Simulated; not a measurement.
## Ni3Ge: one change and its effect

System: Ni3Ge (Pm-3m, 4 atoms in the cell).
Method of run A: DFT PBEsol+D3(BJ)+ATM, scalar-relativistic, plane waves, PAW, no spin polarisation.

The structure derives from a Materials Project entry. Text and figures count atoms from 1; the logs count them from 0 in places.

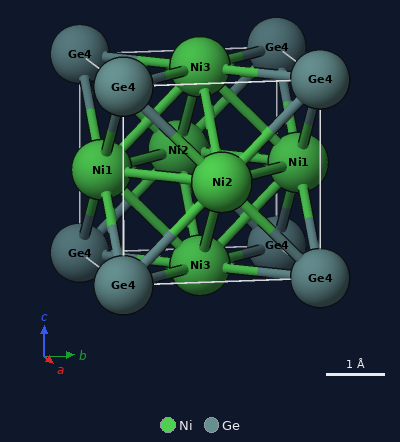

Figure 1. The structure as given in the input (ball-and-stick view of the cell of the calculation, seen slightly off an axis; atoms are numbered from 1 in the order of the input). An atom can appear more than once, as a periodic image.

**The input, run A**
```yaml
crystal:
  lattice:
    - [3.5303341067, 0.0, 0.0]
    - [0.0, 3.5303341067, 0.0]
    - [0.0, 0.0, 3.5303341067]
  atoms:
    - { symbol: Ni, position: [0.5, 0.0, 0.5] }
    - { symbol: Ni, position: [0.0, 0.5, 0.5] }
    - { symbol: Ni, position: [0.5, 0.5, 0.0] }
    - { symbol: Ge, position: [0.0, 0.0, 0.0] }
basis:
  ecutwfc: 420
kpoints:
  mp_grid: { grid: [12, 12, 12] }
hamiltonian:
  xc: pbesol
  dispersion: d3bjatm
scf:
  occupations: { method: gaussian, width: 0.1 }
output:
  forces: true
  stress: true
  eigenvalues: true
relax:
  adjacent_minimum: "off"
  f_tol: 0.01
  max_steps: 60
  cell: { stress_tol: 0.05 }
```

Command:
```bash
dft run input.yaml --threads 1 --pin off --max-ram 2560MiB --backend cpu --events-out ev --progress --plain --runs-dir out
```

Hardware: 1 thread of Intel Xeon @ 2.50GHz (Skylake/Cascade Lake), 189 GiB of memory available, shared host.

**Output, shortened to warnings, some set-up lines, iterations and results (run A)**
```
Basis set: ecut = 420 eV, 847 PW (Γ), exchange–correlation on 48×48×48 points (8 copies of the dense FFT grid, shifted against one another)
Symmetry: 48 space group operations
k-points: 84 of 1728
Initial density: superposition of atomic densities (neutral atoms: chi_scale 0, normalization atom), corrected by the library's trained network
[...]
SCF iter   1: F=—  HF=-21671.379147 eV  |F-HF|=—  |Δ(HF+E_count)|=         —  Δρ=2.01e-2  dr2=9.21e-2  ethr=1.77e-3  ⟨swp⟩=5.6  Hψ=11047  notcnv=0  defer=31
SCF iter   2: F=—  HF=-21671.362210 eV  |F-HF|=—  |Δ(HF+E_count)|=   1.69e-2  Δρ=4.83e-3  dr2=5.75e-3  ethr=1.36e-4  ⟨swp⟩=2.4  Hψ=6379  notcnv=0  defer=141
SCF iter   3: F=—  HF=-21671.361037 eV  |F-HF|=—  |Δ(HF+E_count)|=   1.17e-3  Δρ=1.45e-3  dr2=6.87e-4  ethr=8.45e-6  ⟨swp⟩=1.6  Hψ=3744  notcnv=0  defer=141
SCF iter   4: F=—  HF=-21671.360798 eV  |F-HF|=—  |Δ(HF+E_count)|=   2.39e-4  Δρ=3.43e-4  dr2=6.85e-5  ethr=1.01e-6  ⟨swp⟩=2.0  Hψ=4653  notcnv=0  defer=141
SCF iter   5: F=—  HF=-21671.360792 eV  |F-HF|=—  |Δ(HF+E_count)|=   5.76e-6  Δρ=2.63e-4  dr2=4.12e-5  ethr=1.01e-7  ⟨swp⟩=2.2  Hψ=4628  notcnv=0  defer=141
[... 31 lines ...]
SCF iter   4: F=—  HF=-21671.383143 eV  |F-HF|=—  |Δ(HF+E_count)|=   4.79e-9  Δρ=2.93e-6  dr2=2.12e-9  ethr=3.14e-11  ⟨swp⟩=2.0  Hψ=5306  notcnv=0
SCF iter   5: F=—  HF=-21671.383143 eV  |F-HF|=—  |Δ(HF+E_count)|=  5.09e-11  Δρ=5.13e-7  dr2=5.16e-11  ethr=3.11e-12  ⟨swp⟩=2.1  Hψ=5076  notcnv=0
SCF iter   6: F=-21671.383143 eV  HF=-21671.383143 eV  |F-HF|=2.91e-11  |Δ(HF+E_count)|=  2.69e-10  Δρ=2.48e-7  dr2=3.31e-11  ethr=1.00e-12  ⟨swp⟩=4.9  Hψ=12917  notcnv=0
SCF 5 converged in 6 iterations: F = -21671.383143 eV  dr2 = 3.31e-11
relax step   5: F+E_penalty+E_count = -21671.38314343 eV  Δ(F+E_penalty+E_count) = +4.759e-4 eV  max|allowed force component| = 1.328e-29 eV/Å  Δτ_max = 0.0000 Å  P = +0.010 …
basis re-selected at this cell: Δ(F+E_penalty+E_count) = +4.759e-4 eV, ΔP = +0.012 GPa vs the last step (what re-selecting the basis moved, of the pressure what is left beyond the Pulay correction that the steps carried, after the strain that the cell walked since its last selection, with what the …
SCF converged after 6 iterations
Free energy (F): -21671.383143 eV
Harris-Foulkes:  -21671.383143 eV  (|F-HF|=2.91e-11)
Internal energy: -21671.372990 eV  (E = F + TS)
E sigma→0 (E₀):  -21671.378067 eV
Entropy (-TS):   -0.010154 eV (-2.538 meV/atom)
Fermi energy:    19.194212 eV
--- Per-component energies (eV) ---
  E_band       = -800.431239
  E_kinetic    = 971.460091
  E_local      = -12011.873824  (includes V_loc(G=0)·N_el)
  E_nonlocal   = 2336.630377
  E_hartree    = 5098.932473
  E_xc         = -332.752481
  E_vxc        = -398.589754  (∫ρ·V_xc dr)
  E_paw        = -6770.767608  (= ΣΔE_a)
  E_vpaw       = -1895.924763  (= ΣTr[D̂ρ^β])
  E_aug_tail   = 0.001783  (compensation charges beyond the density's cutoff)
  E_ewald      = -10962.908312
  E_disp       = -1.605293  (pairwise vdW)
  E_core_change = 1.509803  (= ΣΔE_core)
  E_smearing   = -0.010154  (= −TS)
  E_closure    = 0.000000  (closes the sum)
  Σ components = -21671.383143   (vs F -21671.383143, Δ=0.00e0)
--- Forces (eV/Å), atoms counted from 1 ---
  atom   1  Ni     0.00000000    -0.00000000    -0.00000000
  atom   2  Ni     0.00000000     0.00000000    -0.00000000
  atom   3  Ni    -0.00000000    -0.00000000     0.00000000
  atom   4  Ge     0.00000000     0.00000000     0.00000000
  max |Σ_I F_I| component: 1.26e-29 eV/Å
--- Stress (GPa, compression-positive) ---
        0.009551      -0.000000       0.000000
       -0.000000       0.009551       0.000000
        0.000000       0.000000       0.009551
  P = ⅓ Tr σ = 0.0096 GPa (0.096 kbar)
--- Relaxed structure (4 steps of the walk, 4 accepted, 1 SCFs on fresh bases) ---
  F+E_penalty+E_count = -21671.38314343 eV   max|allowed force component| = 1.328e-29 eV/Å   (the final SCF, on the basis selected at the relaxed cell)
  cell:  # Å, volume = 42.8228 Å³
    - [3.4985782303160846, 8.82717891177483e-35, 5.456801509097168e-34]
    - [3.4506244836937977e-34, 3.4985782303160846, 0.0]
    - [5.456801509097168e-34, 0.0, 3.4985782303160846]
  atoms:
[...]
```

The input of run B differs as follows (lines with − go, lines with + come):
```diff
-  dispersion: d3bjatm
+  dispersion: d3bj
```

How does run B compare with run A?

The total energies belong to different models, so their difference says nothing on which is more stable or more accurate. The volume per atom goes from 10.71 to 10.63 Å³. The SCF takes 32 iterations over all geometry steps against 31.

**Output, shortened to warnings, some set-up lines, iterations and results (run B)**
```
Basis set: ecut = 420 eV, 847 PW (Γ), exchange–correlation on 48×48×48 points (8 copies of the dense FFT grid, shifted against one another)
Symmetry: 48 space group operations
k-points: 84 of 1728
Initial density: superposition of atomic densities (neutral atoms: chi_scale 0, normalization atom), corrected by the library's trained network
[...]
SCF iter   1: F=—  HF=-21671.604423 eV  |F-HF|=—  |Δ(HF+E_count)|=         —  Δρ=2.01e-2  dr2=9.21e-2  ethr=1.77e-3  ⟨swp⟩=5.6  Hψ=11047  notcnv=0  defer=31
SCF iter   2: F=—  HF=-21671.587486 eV  |F-HF|=—  |Δ(HF+E_count)|=   1.69e-2  Δρ=4.83e-3  dr2=5.75e-3  ethr=1.36e-4  ⟨swp⟩=2.4  Hψ=6379  notcnv=0  defer=141
SCF iter   3: F=—  HF=-21671.586313 eV  |F-HF|=—  |Δ(HF+E_count)|=   1.17e-3  Δρ=1.45e-3  dr2=6.87e-4  ethr=8.45e-6  ⟨swp⟩=1.6  Hψ=3744  notcnv=0  defer=141
SCF iter   4: F=—  HF=-21671.586074 eV  |F-HF|=—  |Δ(HF+E_count)|=   2.39e-4  Δρ=3.43e-4  dr2=6.85e-5  ethr=1.01e-6  ⟨swp⟩=2.0  Hψ=4653  notcnv=0  defer=141
SCF iter   5: F=—  HF=-21671.586068 eV  |F-HF|=—  |Δ(HF+E_count)|=   5.76e-6  Δρ=2.63e-4  dr2=4.12e-5  ethr=1.01e-7  ⟨swp⟩=2.2  Hψ=4628  notcnv=0  defer=141
[... 32 lines ...]
SCF iter   5: F=—  HF=-21671.622397 eV  |F-HF|=—  |Δ(HF+E_count)|=  1.53e-10  Δρ=6.78e-7  dr2=8.93e-11  ethr=5.53e-12  ⟨swp⟩=2.1  Hψ=5094  notcnv=0
SCF iter   6: F=—  HF=-21671.622397 eV  |F-HF|=—  |Δ(HF+E_count)|=  4.55e-10  Δρ=3.45e-7  dr2=6.18e-11  ethr=1.00e-12  ⟨swp⟩=5.1  Hψ=13324  notcnv=0
SCF iter   7: F=-21671.622397 eV  HF=-21671.622397 eV  |F-HF|=3.64e-12  |Δ(HF+E_count)|=  1.09e-11  Δρ=9.87e-8  dr2=6.82e-12  ethr=1.00e-12  ⟨swp⟩=3.0  Hψ=12815  notcnv=0
SCF 5 converged in 7 iterations: F = -21671.622397 eV  dr2 = 6.82e-12
relax step   5: F+E_penalty+E_count = -21671.62239685 eV  Δ(F+E_penalty+E_count) = +6.332e-4 eV  max|allowed force component| = 6.574e-30 eV/Å  Δτ_max = 0.0000 Å  P = +0.019 …
basis re-selected at this cell: Δ(F+E_penalty+E_count) = +6.332e-4 eV, ΔP = +0.017 GPa vs the last step (what re-selecting the basis moved, of the pressure what is left beyond the Pulay correction that the steps carried, after the strain that the cell walked since its last selection, with what the …
SCF converged after 7 iterations
Free energy (F): -21671.622397 eV
Harris-Foulkes:  -21671.622397 eV  (|F-HF|=3.64e-12)
Internal energy: -21671.612293 eV  (E = F + TS)
E sigma→0 (E₀):  -21671.617345 eV
Entropy (-TS):   -0.010104 eV (-2.526 meV/atom)
Fermi energy:    19.372393 eV
--- Per-component energies (eV) ---
  E_band       = -789.649500
  E_kinetic    = 972.161799
  E_local      = -11968.269407  (includes V_loc(G=0)·N_el)
  E_nonlocal   = 2336.536807
  E_hartree    = 5082.299167
  E_xc         = -333.095460
  E_vxc        = -399.043807  (∫ρ·V_xc dr)
  E_paw        = -6770.624236  (= ΣΔE_a)
  E_vpaw       = -1895.634871  (= ΣTr[D̂ρ^β])
  E_aug_tail   = 0.001668  (compensation charges beyond the density's cutoff)
  E_ewald      = -10990.275688
  E_disp       = -1.856746  (pairwise vdW)
  E_core_change = 1.509803  (= ΣΔE_core)
  E_smearing   = -0.010104  (= −TS)
  E_closure    = -0.000000  (closes the sum)
  Σ components = -21671.622397   (vs F -21671.622397, Δ=0.00e0)
--- Forces (eV/Å), atoms counted from 1 ---
  atom   1  Ni     0.00000000    -0.00000000    -0.00000000
  atom   2  Ni    -0.00000000     0.00000000    -0.00000000
  atom   3  Ni     0.00000000     0.00000000     0.00000000
  atom   4  Ge    -0.00000000    -0.00000000    -0.00000000
  max |Σ_I F_I| component: 1.03e-29 eV/Å
--- Stress (GPa, compression-positive) ---
        0.018559      -0.000000       0.000000
       -0.000000       0.018559       0.000000
        0.000000       0.000000       0.018559
  P = ⅓ Tr σ = 0.0186 GPa (0.186 kbar)
--- Relaxed structure (4 steps of the walk, 4 accepted, 1 SCFs on fresh bases) ---
  F+E_penalty+E_count = -21671.62239685 eV   max|allowed force component| = 6.574e-30 eV/Å   (the final SCF, on the basis selected at the relaxed cell)
  cell:  # Å, volume = 42.5037 Å³
    - [3.4898662644624214, -9.870390964984582e-34, -1.564818079814629e-34]
    - [-7.30248437246827e-34, 3.4898662644624214, 0.0]
    - [1.0030885127016854e-34, 0.0, 3.4898662644624214]
  atoms:
[...]
```

**The two runs side by side**

| quantity | run A | run B |
| --- | --- | --- |
| outcome | converged | converged |
| free energy per atom (eV) | −5417.8458 | −5417.9056 |
| energy per atom, smearing taken to zero (eV) | −5417.8445 | −5417.9043 |
| gap on the mesh (eV) | 0.00 | 0.00 |
| pressure (GPa) | 0.01 | 0.02 |
| volume per atom (Å³) | 10.71 | 10.63 |
| largest force (eV/Å) | 0.000 | 0.000 |
| SCF iterations | 31 | 32 |
| irreducible k-points | 84 | 84 |
| wall time (shared host) | 66 s | 70 s |

For both runs: The run has no spin polarisation, so a magnetic state may lie lower.
